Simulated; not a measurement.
Nb$_{2}$O$_{5}$: several calculations on one system

## 1. Relaxation

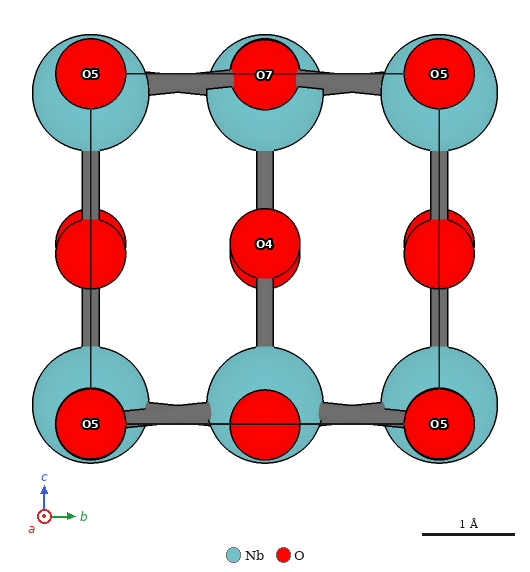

Solid Nb2O5 (set up in C2/m), before the relaxation. Style: ball-and-stick. Shown: the conventional cell (2 times the calculation's cell), along the a axis. Lengths and directions refer to the drawn axes.

Case: strain along c alone, the other axes held, atoms relaxed: -3.0 %.

All numbers below come from an electronic-structure code, DFT PBEsol, scalar-relativistic, plane waves, PAW.

Input
```yaml
crystal:
  lattice:
    - [6.4340594324, -1.9102044735, 0.0124073895]
    - [6.4340594324, 1.9102044735, 0.0124073895]
    - [-0.0503482689, 0.0, 3.8392516442]
  atoms:
    - { symbol: Nb, position: [0.8534048572, 0.8534048572, 0.9455117095] }
    - { symbol: Nb, position: [0.1465951428, 0.1465951428, 0.0544882905] }
    - { symbol: O, position: [0.8503100674, 0.8503100674, 0.4853986754] }
    - { symbol: O, position: [0.1496899326, 0.1496899326, 0.5146013246] }
    - { symbol: O, position: [0.0, 0.0, 0.0] }
    - { symbol: O, position: [0.6845486535, 0.6845486535, 0.0028019359] }
    - { symbol: O, position: [0.3154513465, 0.3154513465, 0.9971980641] }
basis:
  ecutwfc: 420
kpoints:
  mp_grid: { grid: [8, 8, 8] }
hamiltonian:
  xc: pbesol
scf:
  occupations: { method: gaussian, width: 0.02 }
output:
  forces: true
  stress: true
  eigenvalues: true
relax:
  adjacent_minimum: "off"
  f_tol: 0.008
  max_steps: 40
```

Launched with:
```bash
dft run input.yaml --threads 2 --pin off --max-ram 5120MiB --backend cpu --events-out ev --progress --plain --runs-dir out
```

Where does the relaxation end?

Answer. Over 6 geometry steps the energy falls by 26.0 meV per cell of the calculation. Largest force component: 0.7 eV/Å at the start, 0.00032 eV/Å at the end. The largest moves, 0.042 Å, are those of Nb1 and Nb2. Nb2 goes along −c. By element the largest moves are Nb 0.042 Å, O 0.026 Å. The cell stays as it was. Among the contacts that change: Nb1–O3 1.767 → 1.806 Å, Nb1–O3 (another image) 2.074 → 2.036 Å, Nb1–O7 1.982 → 1.977 Å, Nb1–O5 1.896 → 1.891 Å. Bond angles that change, for instance: O5–Nb1–O6 167.9° → 170.5°, O3–Nb1–O6 95.1° → 93.0°, O3–Nb1–O5 85.4° → 87.4°. The space group stays C2/m (No. 12).

History of the run:

| step | E − E(0), meV/atom | largest force component, eV/Å |
| --- | --- | --- |
| 0 | 0.00 | 0.6954 |
| 1 | -1.76 | 0.4722 |
| 2 | -3.52 | 0.1095 |
| 3 | -3.70 | 0.0423 |
| 4 | -3.70 | 0.0658 |
| 5 | -3.71 | 0.0120 |
| 6 | -3.72 | 0.0003 |

## 2. Relaxation

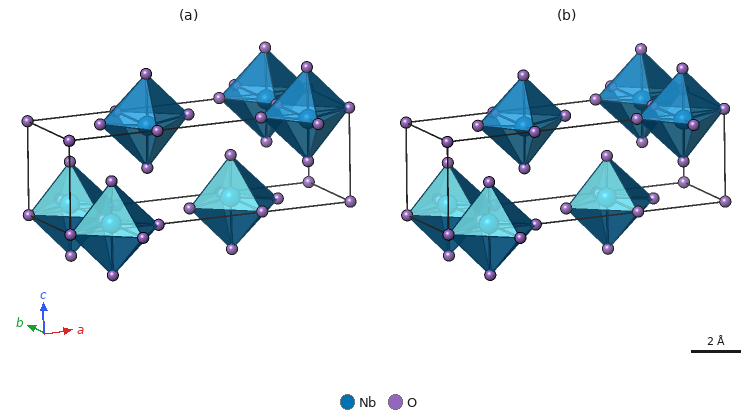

The structure of crystalline Nb$_{2}$O$_{5}$ (set up in C2/m) (coarse preliminary run) before (left) and after (right) a relaxation, at one scale.

A polyhedral model of the conventional cell (2 times the calculation's cell), seen from a free direction. Lengths and directions refer to the drawn axes.

Computed with an electronic-structure code, DFT PBEsol, scalar-relativistic, plane waves, PAW. Set-up: plane-wave cutoff 420 eV; k-point mesh 6 × 6 × 6; occupations gaussian; smearing width 0.1 eV; no spin polarisation; cell and atoms relaxed; force threshold 0.05 eV/Å; at most 80 steps.

> Summarise the run.

The energy falls by 11.0 meV per atom in 3 accepted moves (4 points after the start). The largest force component goes from 0.6 to 0.045 eV/Å. The pressure goes from −6.78 to −0.25 GPa. The SCF was repeated once at an unchanged geometry on a basis and grid sized afresh for the cell, which shifted the energy by 1.5 meV per atom at most. The largest moves relative to the cell, 0.016 Å, are those of Nb atoms. Largest moves by element: Nb 0.016 Å, O 0.010 Å. Cell: a 13.007 → 12.861 Å (−1.1 %), b 3.859 → 3.823 Å (−0.9 %), c 4.019 → 3.968 Å (−1.3 %), β 90.8° → 90.7°. Volume −3.3 %. Some distances before and after: Nb–O 2.221 → 2.187 Å, Nb–O 2.010 → 1.988 Å, Nb–O 1.921 → 1.901 Å, Nb–O 1.798 → 1.781 Å. The space group stays C2/m (No. 12).

## 3. Series

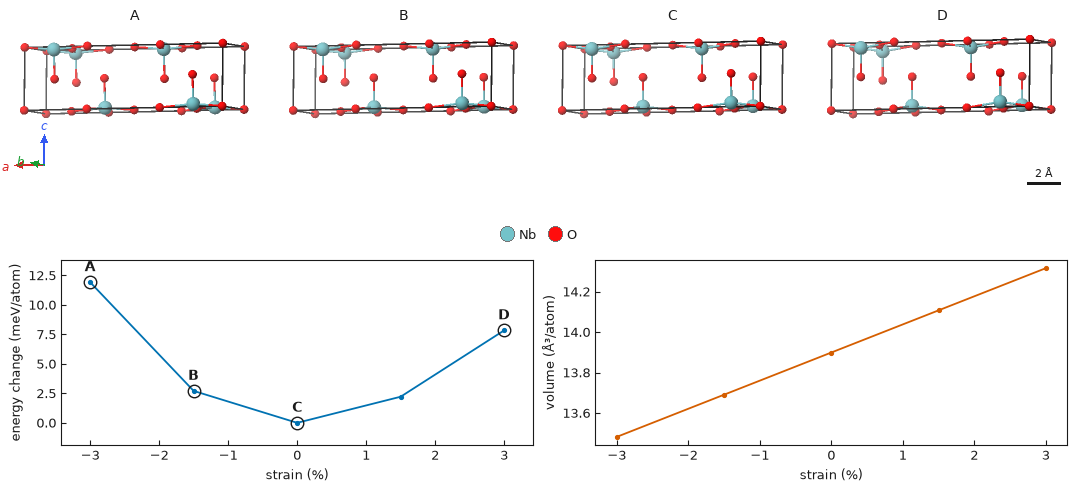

Members of a series of calculations on crystalline Nb₂O₅ (set up in C2/m), marked on the first curve. Style: ball-and-stick. Shown: the conventional cell (2 times the calculation's cell), from a free direction. Lengths and directions refer to the drawn axes.

These are results of an electronic-structure code, DFT PBEsol, scalar-relativistic, plane waves, PAW, not measurements. Set-up: plane-wave cutoff 420 eV; k-point mesh 8 × 8 × 8; occupations gaussian; smearing width 0.02 eV; no spin polarisation.

Q: Which kind of strain is it, and how does the structure respond?

A: Strain along c alone, the other axes held, atoms relaxed. A (strain −3.0 %): energy change 11.9 meV/atom, volume 13.48 Å³ per atom. B (strain −1.5 %): energy change 2.7 meV/atom, volume 13.69 Å³ per atom. C (strain 0.0 %): energy change 0.0 meV/atom, volume 13.90 Å³ per atom. D (strain 3.0 %): energy change 7.8 meV/atom, volume 14.32 Å³ per atom. The rest compares A with D. Cell: a unchanged at 12.868 Å, b unchanged at 3.820 Å, c 3.840 → 4.077 Å (+6.2 %). Volume +6.2 %. Among the bonded contacts that change: Nb–O 2.036 → 2.309 Å, Nb–O 1.806 → 1.769 Å, Nb–O 1.977 → 1.994 Å.

Wall times with 7 atoms in the input, where recorded: PBEsol single point, 12 s on 2 threads of Arm Neoverse V2; PBEsol cell relaxation, 51 s on 2 threads of Intel Xeon at 2.7 GHz; PBEsol relaxation (4 runs), 67 to 86 s each on 2 threads of Arm Neoverse V2. This isn't a like-for-like benchmark. The hosts were shared, and the program was a development build.
